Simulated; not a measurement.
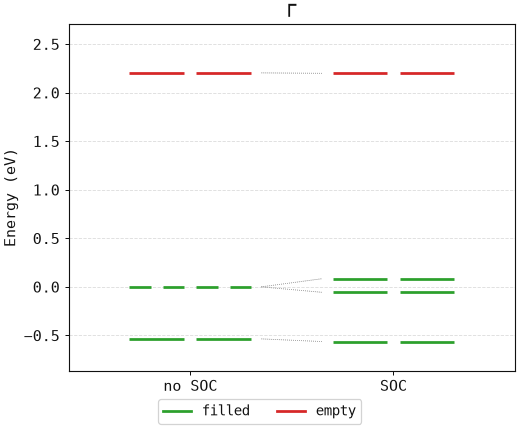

Levels at Γ, each bar one state with spin counted. Zero is the valence top without spin-orbit coupling, and the two sets are aligned on the mean of the six top valence states at Γ.

System: Ca₂AsI, space group R-3m, 4 atoms in the primitive cell, relaxed with r2SCAN; a = 4.383 Å, c = 22.372 Å (hexagonal axes). Run without spin-orbit coupling: PBE, built-in PAW set, 8×8×8 k mesh, 420 eV cutoff, Fermi-Dirac smearing of 0.02 eV. Run with it: PBE, built-in PAW set, 8×8×8 k mesh, 420 eV cutoff, fixed occupations. Neither carries moments.

How does spin-orbit coupling change the valence top at Γ?

Answer. Without it a twofold level lies 0.536 eV above a single one. The coupling mixes them into three pairs, the lower two 0.141 and 0.648 eV under the top one.

What happens to the direct gaps?

Answer. The vertical gap goes from 2.20 to 2.11 eV at Γ.

And the smallest gap over all k points computed?

Answer. It narrows from 1.54 eV (valence top at Γ, conduction bottom at F) to 1.45 eV.

LDA, GGA and most meta-GGA functionals understate gaps.

Of two timed runs behind this (inputs of 4 atoms), the shorter took 9.8 s of wall time and the longer 57 s, on 2 threads (processor not recorded). Among them: PBE band structure, 9.8 s. Launch command: `dft run input.yaml --threads 2 --pin off --max-ram 2211MiB --backend cpu --events-out ev --progress --plain --runs-dir out`. The program was a development build.
